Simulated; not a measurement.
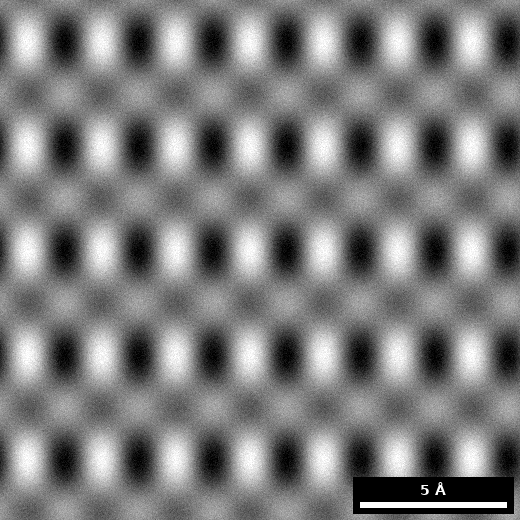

HRTEM-like image of W (Pm-3n, No. 223) along [110]. Simulated in the weak-phase-object approximation with neutral-atom potentials: 300 kV, Cs = 0.60 mm, defocus −412 Å (negative is underfocus), defocus spread 20 Å, aperture 0.58 1/Å. Shot noise was added. Structure used: the geometry relaxed with DFT, RPBE, plane waves (420 eV) with PAW, scalar-relativistic.

Q: What point resolution do these settings give, and which lattice spacings pass?

A: About 1.7 Å (0.66 |Cs|^(1/4) λ^(3/4) with λ = 0.0197 Å). The spacings that carry visible contrast are {200} at 2.55 Å, {211} at 2.08 Å. Columns 0.90 Å apart are closer than that and merge.

Q: Do the atom columns appear dark or bright, and why?

A: Dark. With positive Cs and underfocus sin χ is negative over the pass band, so the strongest columns (W) come out darker than the background.

Run time: the RPBE relaxation behind this (8 atoms in its input) took 14 s (wall time) on 4 threads of Intel Xeon Platinum 8259CL (Skylake/Cascade Lake), with a peak memory of 0.6 GiB. The host was shared, and the program was a development build.
